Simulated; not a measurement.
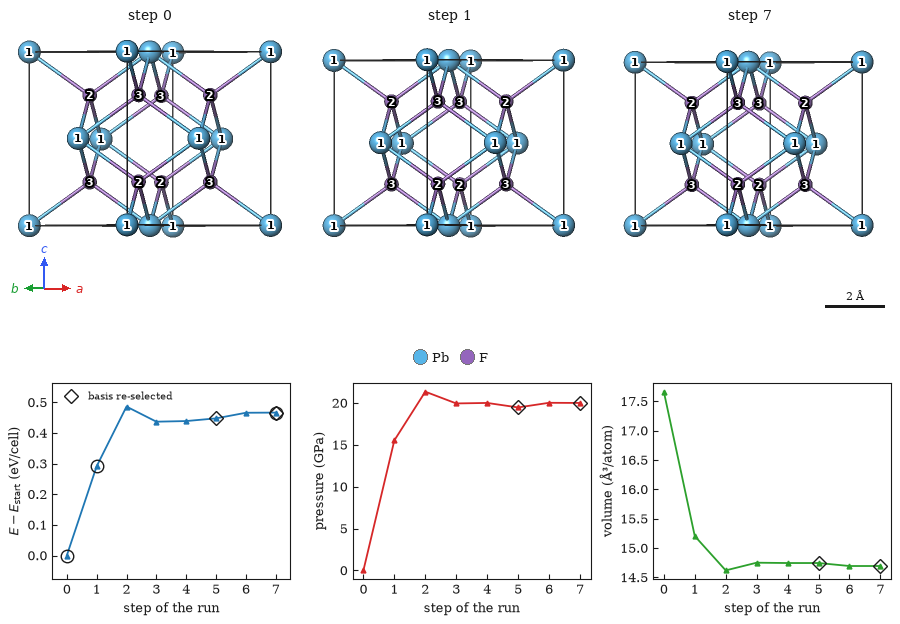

Frames of a relaxation of solid PbF₂ (set up in Fm-3m), marked on the history of the run. A ball-and-stick model of the conventional cell (4 times the calculation's cell), seen from a free direction. Lengths and directions refer to the drawn axes.

Case: relaxed at 20 GPa.

Theory: DFT PBE+D3(BJ), scalar-relativistic, plane waves, PAW. Settings: plane-wave cutoff 420 eV; k-point mesh 8 × 8 × 8; occupations fixed; target pressure 20 GPa; no spin polarisation; cell and atoms relaxed; force threshold 0.001 eV/Å; at most 60 steps.

Q: What happens along the run?

A: No atom moves by more than 0.005 Å relative to the cell. Cell: a = b = c 5.962 → 5.608 Å (−6.0 %). Volume −16.8 %. Near-neighbour distances that change, for instance: Pb1–F2 2.582 → 2.428 Å. The space group stays Fm-3m (No. 225). Over 5 accepted moves (7 points after the start) the energy rises by 0.467 eV per cell of the calculation. With the target pressure of 20 GPa, the enthalpy E + pV changes by −0.645 eV per cell of the calculation. All forces vanish by symmetry, so only the cell relaxes. Pressure: 0.00 GPa at the start and 20.00 GPa at the end. The SCF was repeated twice at an unchanged geometry on a basis and grid sized afresh for the cell, which shifted the energy by 8.8 meV per cell of the calculation at most. The run took 24 s on 1 thread of Arm Neoverse N1, with other jobs on the host, peak memory 0.32 GiB. Energy changes below include the shifts from bases selected anew. From step 0 to 1: volume −13.9 %, energy +0.291 eV per cell of the calculation. From step 1 to 7: volume −3.4 %, energy +0.175 eV per cell of the calculation.
